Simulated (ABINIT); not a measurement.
AlPt₃: geometry relaxation (part 1 of 3)

System: AlPt₃ (Pm-3m, 4 atoms in the cell).
Method: Kohn-Sham DFT of a periodic cell, PBE, JTH PAW PBE v2.0, no spin polarisation (ABINIT 10.8.3).

The structure derives from a Materials Project entry.

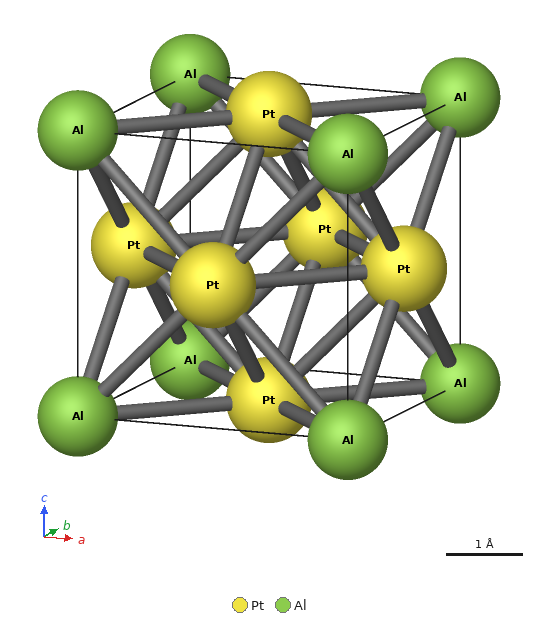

**Figure 1.** The input geometry (ball-and-stick view of the cell of the calculation, seen slightly off an axis). Near neighbours in the crystal (not all of them lie inside the picture): Pt has 4 Al at 2.75 Å and 8 Pt at 2.75 Å; Al has 12 Pt at 2.75 Å.

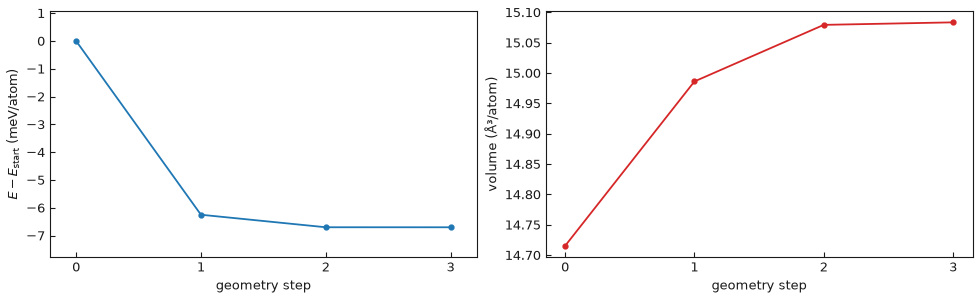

**Figure 2.** Progress of the relaxation, step by step (steps are counted from 0).

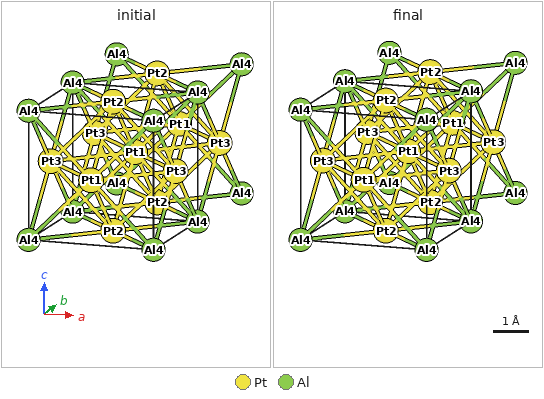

**Figure 3.** Before (left) and after (right) the relaxation, at one scale (ball-and-stick view of the cell of the calculation, repeated 1 × 2 × 1, seen slightly off an axis). The energy falls by 6.7 meV per atom in 3 geometry steps. All forces vanish by symmetry, so only the cell relaxes. The atoms keep their places relative to the cell (all moves are under 0.005 Å). The drawn cell changes as follows: a = b = c 3.890 → 3.922 Å (+0.8 %); the volume changes by +2.5 %. Distances before and after: Pt1–Al4 2.751 → 2.773 Å, Pt1–Pt2 2.751 → 2.773 Å. The space group stays Pm-3m (No. 221). (Atoms are counted from 1 in the order of the input.)

These pictures come from the run below.

### Input file
```
# Pseudopotentials
pp_dirpath "./"
pseudos "Pt.GGA_PBE-JTH.xml, Al.GGA_PBE-JTH.xml"

# Structure
acell 3*1.0 Angstrom
rprim
     3.8899317400     0.0000000000     0.0000000000
     0.0000000000     3.8899317400     0.0000000000
     0.0000000000     0.0000000000     3.8899317400
ntypat 2
znucl 78 13
natom 4
typat 1 1 1 2
chkprim 0
chksymtnons 0
tolsym 1.0e-6
xred
            1/2            0.0            1/2
            1/2            1/2            0.0
            0.0            1/2            1/2
            0.0            0.0            0.0

# Plane-wave basis
ecut 16.0
pawecutdg 32.0
pawxcdev 0
pawovlp -1
ecutsm 0.5

# k points
kptopt 1
ngkpt 5 5 5
nshiftk 1
shiftk 0.0 0.0 0.0

# Exchange and correlation
ixc 11

# Bands and occupations
nband 21
occopt 3
tsmear 0.05 eV

# SCF cycle
nstep 80
tolvrs 1.0e-10

# Output
iomode 3
prteig 0
prtebands 0
prtwf 0
prtden 0

# Relaxation
ionmov 2
optcell 2
ntime 50
tolmxf 2.0e-5
dilatmx 1.08
```

Launch command:
```bash
abinit run.abi > log 2>&1
```

### Log
```
.Version 10.8.3 of ABINIT
 Symmetries : space group Pm -3 m (#221); Bravais cP (primitive cubic)
================================================================================
 Values of the parameters that define the memory need of the present run
     intxc =       0    ionmov =       2      iscf =      17    lmnmax =      18
     lnmax =       6     mgfft =      30  mpssoang =       3    mqgrid =    3001
     natom =       4  nloc_mem =       2    nspden =       1   nspinor =       1
    nsppol =       1      nsym =      48    n1xccc =       1    ntypat =       2
    occopt =       3   xclevel =       2
       mpw =        1547          nfft =       27000          nkpt =          10
 PAW method is used; the additional fine FFT grid is defined by:
   mgfftf=        45    nfftf =     91125
================================================================================
================================================================================

--------------------------------------------------------------------------------
------------- Echo of variables that govern the present computation ------------
--------------------------------------------------------------------------------
 -outvars: echo values of preprocessed input variables --------
            acell      1.8897261259E+00  1.8897261259E+00  1.8897261259E+00 Bohr
              amu      1.95080000E+02  2.69815390E+01
          chkprim           0
      chksymtnons           0
          dilatmx      1.08000000E+00
             ecut      1.60000000E+01 Hartree
           ecutsm      5.00000000E-01 Hartree
           ionmov           2
              ixc          11
         kptrlatt        5    0    0      0    5    0      0    0    5
          kptrlen      3.67545282E+01
            natom           4
            nband          21
            ngfft          30      30      30
          ngfftdg          45      45      45
             nkpt          10
            nstep          80
             nsym          48
            ntime          50
           ntypat           2
           occopt           3
          optcell           2
        pawecutdg      3.20000000E+01 Hartree
          pawovlp     -1.0000000000E+00
         pawxcdev           0
           prtden           0
        prtebands           0
           prteig           0
            prtwf           0
            rprim      3.8899317400E+00  0.0000000000E+00  0.0000000000E+00
                       0.0000000000E+00  3.8899317400E+00  0.0000000000E+00
                       0.0000000000E+00  0.0000000000E+00  3.8899317400E+00
          spgroup         221
           tolmxf      2.00000000E-05
           tolsym      1.00000000E-06
           tolvrs      1.00000000E-10
           tsmear      1.83746611E-03 Hartree
            typat      1  1  1  2
           useylm           1
           xangst      1.9449658700E+00  0.0000000000E+00  1.9449658700E+00
                       1.9449658700E+00  1.9449658700E+00  0.0000000000E+00
                       0.0000000000E+00  1.9449658700E+00  1.9449658700E+00
                       0.0000000000E+00  0.0000000000E+00  0.0000000000E+00
            xcart      3.6754528185E+00  0.0000000000E+00  3.6754528185E+00
                       3.6754528185E+00  3.6754528185E+00  0.0000000000E+00
                       0.0000000000E+00  3.6754528185E+00  3.6754528185E+00
                       0.0000000000E+00  0.0000000000E+00  0.0000000000E+00
             xred      5.0000000000E-01  0.0000000000E+00  5.0000000000E-01
                       5.0000000000E-01  5.0000000000E-01  0.0000000000E+00
                       0.0000000000E+00  5.0000000000E-01  5.0000000000E-01
                       0.0000000000E+00  0.0000000000E+00  0.0000000000E+00
            znucl       78.00000   13.00000

================================================================================

 chkinp: Checking input parameters for consistency.

================================================================================
== DATASET  1 ==================================================================

--- !DatasetInfo
iteration_state: {dtset: 1, }
dimensions: {natom: 4, nkpt: 10, mband: 21, nsppol: 1, nspinor: 1, nspden: 1, mpw: 1547, }
cutoff_energies: {ecut:  16.0, pawecutdg:  32.0, }
electrons: {nelect:   3.30000000E+01, charge:   0.00000000E+00, occopt:   3.00000000E+00, tsmear:   1.83746611E-03, }
meta: {optdriver: 0, ionmov: 2, optcell: 2, iscf: 17, paral_kgb: 0, }
...

 Exchange-correlation functional for the present dataset will be:
  GGA: Perdew-Burke-Ernzerhof functional - ixc=11
  J.P.Perdew, K.Burke, M.Ernzerhof, PRL 77, 3865 (1996)

 Real(R)+Recip(G) space primitive vectors, cartesian coordinates (Bohr,Bohr^-1):
 R(1)=  7.3509056  0.0000000  0.0000000  G(1)=  0.1360377  0.0000000  0.0000000
 R(2)=  0.0000000  7.3509056  0.0000000  G(2)=  0.0000000  0.1360377  0.0000000
 R(3)=  0.0000000  0.0000000  7.3509056  G(3)=  0.0000000  0.0000000  0.1360377
 Unit cell volume ucvol=  3.9721217E+02 bohr^3
 Angles (23,13,12)=  9.00000000E+01  9.00000000E+01  9.00000000E+01 degrees

 Coarse grid specifications (used for wave-functions):

 getcut: wavevector=  0.0000  0.0000  0.0000  ngfft=  30  30  30
         ecut(hartree)=     18.662   => boxcut(ratio)=   2.09861

 Fine grid specifications (used for densities):

 getcut: wavevector=  0.0000  0.0000  0.0000  ngfft=  45  45  45
         ecut(hartree)=     37.325   => boxcut(ratio)=   2.17645

--- Pseudopotential description ------------------------------------------------
- pspini: atom type   1  psp file is ./Pt.GGA_PBE-JTH.xml
 Pseudopotential format is: paw10
 basis_size (lnmax)=  6 (lmn_size= 18), orbitals=   0   0   1   1   2   2
 Spheres core radius: rc_sph= 2.51621648
 Shapefunction is SIN type: shapef(r)=[sin(pi*r/rshp)/(pi*r/rshp)]**2
 Radius for shape functions =  2.25451594
 Compensation charge density is not taken into account in XC energy/potential

- pspini: atom type   2  psp file is ./Al.GGA_PBE-JTH.xml
 Pseudopotential format is: paw10
 basis_size (lnmax)=  4 (lmn_size=  8), orbitals=   0   0   1   1
 Spheres core radius: rc_sph= 1.90363307
 Shapefunction is SIN type: shapef(r)=[sin(pi*r/rshp)/(pi*r/rshp)]**2
 Radius for shape functions =  1.60786206
 Compensation charge density is not taken into account in XC energy/potential

   3.03685583E+03                                ecore*ucvol(ha*bohr**3)
--------------------------------------------------------------------------------

================================================================================

=== [ionmov= 2] Broyden-Fletcher-Goldfarb-Shanno method (forces)
================================================================================

--- Iteration: ( 1/50) Internal Cycle: (1/1)
--------------------------------------------------------------------------------

---SELF-CONSISTENT-FIELD CONVERGENCE--------------------------------------------

--- !BeginCycle
iteration_state: {dtset: 1, itime: 1, icycle: 1, }
solver: {iscf: 17, nstep: 80, nline: 4, wfoptalg: 10, }
tolerances: {tolvrs: 1.00E-10, }
...

     iter   Etot(hartree)      deltaE(h)  residm     nres2
 ETOT  1  -83.057324236645    -8.306E+01 1.112E-01 3.257E+01
 ETOT  2  -83.410066330035    -3.527E-01 1.507E-02 2.274E+01
 ETOT  3  -83.262163469690     1.479E-01 6.454E-02 1.522E+00
 ETOT  4  -83.268925021406    -6.762E-03 3.077E-03 1.641E-01
 ETOT  5  -83.269779375593    -8.544E-04 7.227E-04 9.988E-02
 ETOT  6  -83.269558637117     2.207E-04 1.615E-04 2.276E-02
 ETOT  7  -83.269544964387     1.367E-05 9.021E-05 3.191E-04
 ETOT  8  -83.269553939466    -8.975E-06 5.408E-05 1.284E-04
 ETOT  9  -83.269554416211    -4.767E-07 3.546E-05 8.843E-06
 ETOT 10  -83.269554446494    -3.028E-08 2.426E-05 1.643E-06
 ETOT 11  -83.269554457924    -1.143E-08 1.770E-05 1.179E-07
 ETOT 12  -83.269554458516    -5.925E-10 1.333E-05 3.526E-08
 ETOT 13  -83.269554458552    -3.523E-11 1.148E-05 3.955E-09
 ETOT 14  -83.269554458561    -9.564E-12 1.073E-05 4.268E-09
 ETOT 15  -83.269554458556     5.485E-12 1.230E-05 1.271E-11

 At SCF step   15       nres2   =  1.27E-11 < tolvrs=  1.00E-10 =>converged.

 Cartesian components of stress tensor (hartree/bohr^3)
  sigma(1 1)= -2.03313076E-04  sigma(3 2)=  0.00000000E+00
  sigma(2 2)= -2.03313076E-04  sigma(3 1)=  0.00000000E+00
  sigma(3 3)= -2.03313076E-04  sigma(2 1)=  0.00000000E+00

--- !ResultsGS
iteration_state: {dtset: 1, itime: 1, icycle: 1, }
comment   : Summary of ground state results
lattice_vectors:
- [  7.3509056,   0.0000000,   0.0000000, ]
- [  0.0000000,   7.3509056,   0.0000000, ]
- [  0.0000000,   0.0000000,   7.3509056, ]
lattice_lengths: [   7.35091,    7.35091,    7.35091, ]
lattice_angles: [ 90.000,  90.000,  90.000, ] # degrees, (23, 13, 12)
lattice_volume:   3.9721217E+02
convergence: {deltae:  5.485E-12, res2:  1.271E-11, residm:  1.230E-05, diffor: null, }
etotal    :  -8.32695545E+01
entropy   :   0.00000000E+00
fermie    :   3.52967745E-01
cartesian_stress_tensor: # hartree/bohr^3
- [ -2.03313076E-04,   0.00000000E+00,   0.00000000E+00, ]
- [  0.00000000E+00,  -2.03313076E-04,   0.00000000E+00, ]
- [  0.00000000E+00,   0.00000000E+00,  -2.03313076E-04, ]
pressure_GPa:   5.9817E+00
xred      :
- [  5.0000E-01,   0.0000E+00,   5.0000E-01, Pt]
- [  5.0000E-01,   5.0000E-01,   0.0000E+00, Pt]
- [  0.0000E+00,   5.0000E-01,   5.0000E-01, Pt]
- [  0.0000E+00,   0.0000E+00,   0.0000E+00, Al]
cartesian_forces: # hartree/bohr
- [ -0.00000000E+00,  -0.00000000E+00,  -0.00000000E+00, ]
- [ -0.00000000E+00,  -0.00000000E+00,  -0.00000000E+00, ]
- [ -0.00000000E+00,  -0.00000000E+00,  -0.00000000E+00, ]
- [ -0.00000000E+00,  -0.00000000E+00,  -0.00000000E+00, ]
force_length_stats: {min:   0.00000000E+00, max:   0.00000000E+00, mean:   0.00000000E+00, }
...

 Integrated electronic density in atomic spheres:
 ------------------------------------------------
 Atom  Sphere_radius  Integrated_density
    1        2.51622          8.68401067
    2        2.51622          8.68401067
    3        2.51622          8.68401067
    4        1.90363          0.70303585

---OUTPUT-----------------------------------------------------------------------

 Cartesian coordinates (xcart) [bohr]
  3.67545281853796E+00  0.00000000000000E+00  3.67545281853796E+00
  3.67545281853796E+00  3.67545281853796E+00  0.00000000000000E+00
  0.00000000000000E+00  3.67545281853796E+00  3.67545281853796E+00
  0.00000000000000E+00  0.00000000000000E+00  0.00000000000000E+00
 Reduced coordinates (xred)
  5.00000000000000E-01  0.00000000000000E+00  5.00000000000000E-01
  5.00000000000000E-01  5.00000000000000E-01  0.00000000000000E+00
  0.00000000000000E+00  5.00000000000000E-01  5.00000000000000E-01
  0.00000000000000E+00  0.00000000000000E+00  0.00000000000000E+00
 Cartesian forces (fcart) [Ha/bohr]; max,rms= 0.00000E+00 0.00000E+00 (free atoms)
 -0.00000000000000E+00 -0.00000000000000E+00 -0.00000000000000E+00
 -0.00000000000000E+00 -0.00000000000000E+00 -0.00000000000000E+00
 -0.00000000000000E+00 -0.00000000000000E+00 -0.00000000000000E+00
 -0.00000000000000E+00 -0.00000000000000E+00 -0.00000000000000E+00
 Gradient of E wrt nuclear positions in reduced coordinates (gred)
  0.00000000000000E+00  0.00000000000000E+00  0.00000000000000E+00
  0.00000000000000E+00  0.00000000000000E+00  0.00000000000000E+00
  0.00000000000000E+00  0.00000000000000E+00  0.00000000000000E+00
  0.00000000000000E+00  0.00000000000000E+00  0.00000000000000E+00
 Scale of Primitive Cell (acell) [bohr]
  1.88972612590778E+00  1.88972612590778E+00  1.88972612590778E+00
 Real space primitive translations (rprimd) [bohr]
  7.35090563707592E+00  0.00000000000000E+00  0.00000000000000E+00
  0.00000000000000E+00  7.35090563707592E+00  0.00000000000000E+00
  0.00000000000000E+00  0.00000000000000E+00  7.35090563707592E+00
 Unitary Cell Volume (ucvol) [Bohr^3]=  3.97212167422481E+02
 Angles (23,13,12)= [degrees]
  9.00000000000000E+01  9.00000000000000E+01  9.00000000000000E+01
 Lengths [Bohr]
  7.35090563707592E+00  7.35090563707592E+00  7.35090563707592E+00
 Stress tensor in cartesian coordinates (strten) [Ha/bohr^3]
 -2.03313075940625E-04  0.00000000000000E+00  0.00000000000000E+00
  0.00000000000000E+00 -2.03313075940632E-04  0.00000000000000E+00
  0.00000000000000E+00  0.00000000000000E+00 -2.03313075940618E-04
 Total energy (etotal) [Ha]= -8.32695544585557E+01

--- Iteration: ( 2/50) Internal Cycle: (1/1)
--------------------------------------------------------------------------------

---SELF-CONSISTENT-FIELD CONVERGENCE--------------------------------------------

--- !BeginCycle
iteration_state: {dtset: 1, itime: 2, icycle: 1, }
solver: {iscf: 17, nstep: 80, nline: 4, wfoptalg: 10, }
tolerances: {tolvrs: 1.00E-10, }
...

     iter   Etot(hartree)      deltaE(h)  residm     nres2
 ETOT  1  -83.272026295536    -8.327E+01 1.573E-05 5.789E-01
 ETOT  2  -83.271572810447     4.535E-04 2.257E-05 2.071E-01
 ETOT  3  -83.270344861836     1.228E-03 3.023E-05 4.482E-03
 ETOT  4  -83.270471711324    -1.268E-04 1.413E-05 3.483E-03
 ETOT  5  -83.270474331815    -2.620E-06 2.468E-05 1.549E-03
 ETOT  6  -83.270473803633     5.282E-07 1.484E-05 3.411E-04
 ETOT  7  -83.270473606718     1.969E-07 2.376E-05 1.636E-04
 ETOT  8  -83.270473329897     2.768E-07 1.566E-05 6.348E-05
 ETOT  9  -83.270473138793     1.911E-07 2.214E-05 5.287E-06
 ETOT 10  -83.270473213787    -7.499E-08 1.602E-05 6.966E-06
 ETOT 11  -83.270473184140     2.965E-08 2.233E-05 3.656E-08
 ETOT 12  -83.270473189814    -5.674E-09 1.615E-05 2.959E-08
 ETOT 13  -83.270473189859    -4.496E-11 2.207E-05 4.515E-09
 ETOT 14  -83.270473189860    -9.237E-13 1.597E-05 3.207E-09
 ETOT 15  -83.270473189865    -4.803E-12 2.162E-05 1.897E-09
 ETOT 16  -83.270473189862     3.112E-12 1.550E-05 8.007E-10
 ETOT 17  -83.270473189861     1.066E-12 2.093E-05 4.504E-11

 At SCF step   17       nres2   =  4.50E-11 < tolvrs=  1.00E-10 =>converged.

 Cartesian components of stress tensor (hartree/bohr^3)
  sigma(1 1)= -5.08002623E-05  sigma(3 2)=  0.00000000E+00
  sigma(2 2)= -5.08002623E-05  sigma(3 1)=  0.00000000E+00
  sigma(3 3)= -5.08002623E-05  sigma(2 1)=  0.00000000E+00
```

Cost: the PBE cell relaxation behind this (4 atoms in its input) took 3.7 min on one thread of Intel Xeon at 2.5 GHz (Skylake/Cascade Lake). The host was shared, so the time is rough.
